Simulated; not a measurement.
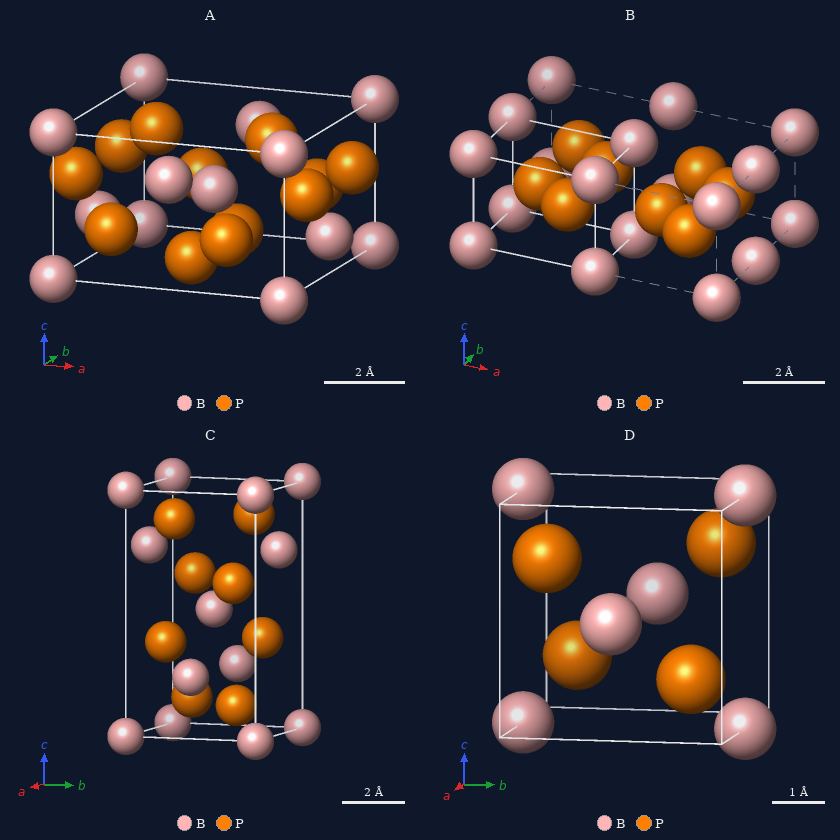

Four structures of BP2, each relaxed to rest (conventional cells in solid outline, small ones repeated, each panel with its own scale). Method: DFT PBE, scalar-relativistic, plane waves, PAW, without spin polarisation.

**Name the structure in each panel.**

A: 12 atoms a cell on a body-centred tetragonal lattice, I4_1/amd; B: AlB₂ type, P6/mmm; C: 12 atoms a cell on a body-centred tetragonal lattice, I-42d; D: 6 atoms a cell on a primitive tetragonal lattice, P4_222.

**Rank them by energy, lowest first.**

C, then D (+42 meV/atom), A (+150 meV/atom) and B (+913 meV/atom), energies at zero smearing.

**Collect the results in a table.**

| panel | structure | E − E(lowest) (meV/atom) | volume (Å³/atom) | gap (eV) |
| --- | --- | --- | --- | --- |
| C | I-42d | 0 | 13.2 | metal |
| D | P4_222 | 42 | 14.6 | metal |
| A | I4_1/amd | 150 | 12.2 | metal |
| B | P6/mmm | 913 | 11.9 | metal |

Some of these may be structure types tried for this composition rather than known phases, and the most stable form need not be among them. Gaps are taken on the k-mesh, the band path or extra points of each run.

Cost: 4 timed runs behind this (PBE cell relaxation; inputs of 3 to 6 atoms) needed 9.9 to 94 s of wall time each, on one thread of Arm Neoverse V2 (where recorded). Some hosts were shared, so the times are rough. The program was a development build.
